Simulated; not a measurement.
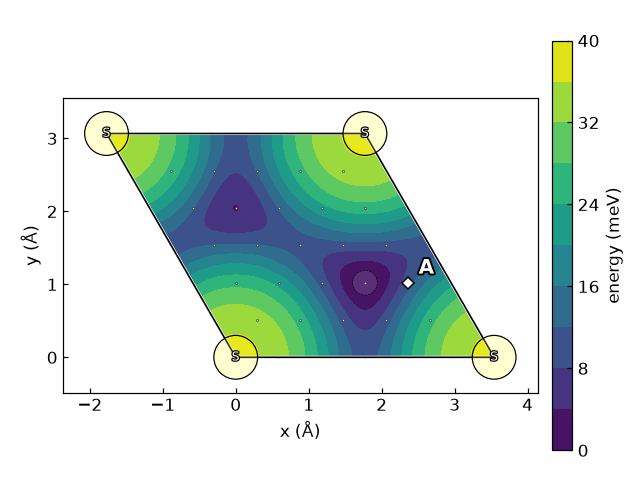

N₂ on a two-dimensional sheet of PtS₂ (1T type) (3 atoms of substrate and one adsorbate in a 1 × 1 cell). N2 is moved over the surface cell; relaxed at each place: the height of the adsorbate's atoms and the top layer of the substrate; the origin of the map has the adsorbate above S3. Places are given modulo a cell vector. The map is drawn in real space over the plane of the surface. Grid: 6 × 6 points; 10 points were computed and 26 follow by symmetry. Energies: meV, counted from the lowest grid point. With one adsorbate in each 1 × 1 cell, its nearest image is 3.5 Å away, so neighbouring adsorbates interact. These are results of an electronic-structure code, DFT PBE+D3(BJ), scalar-relativistic, plane waves, PAW, not measurements. Settings: cutoff 420 eV, k-mesh 9×9×1, gaussian smearing 0.05 eV, no spin polarisation.

Drawn: filled contours, dots at the grid points, labelled circles for the atoms of the top layer and small ones for the second layer, the outline of one cell of the plane, the point A. Between grid points the surface is interpolated.

Question: Is A at rest? If not, where is it pushed?

Answer: A, at (5/6, 2/6) of the cell vectors, is not a stationary point. The computed force is 0.029 eV/Å in the plane, pointing up and left in the picture (components −0.025 and 0.015 eV/Å).

PAW datasets: the set soft_1.

Timing: the run behind this (5 atoms in its input) took 22 min of wall time on one thread of Arm Neoverse V2. The command was `dft run input.yaml --threads 1 --pin off --max-ram 3072MiB --backend cpu --events-out ev --progress --plain --runs-dir out`. The host was shared with other jobs. The program was a development build.
